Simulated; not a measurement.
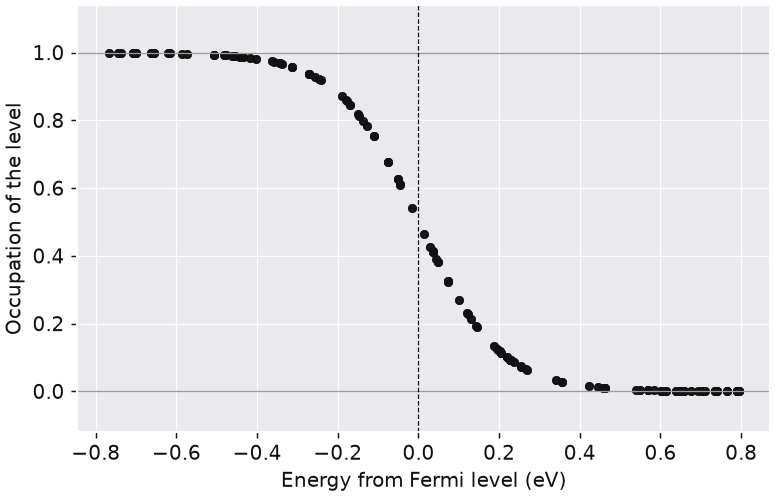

Occupations of the one-electron levels of the k mesh against their energy, from a run on TiNi, space group P4/nmm, 4 atoms in the cell, with the program.

**Which smearing scheme was used (Fermi-Dirac, Gaussian, Methfessel-Paxton or cold), and about what width?**

Fermi-Dirac smearing with a width of 0.1 eV. The occupations stay between 0 and 1 and have long exponential tails; the slope at the Fermi level is 1/(4 × width).

The run behind this (4 atoms in its input) took 69 s of wall time on one thread of Arm Neoverse V2. The host was shared with other jobs. The program was a development build.
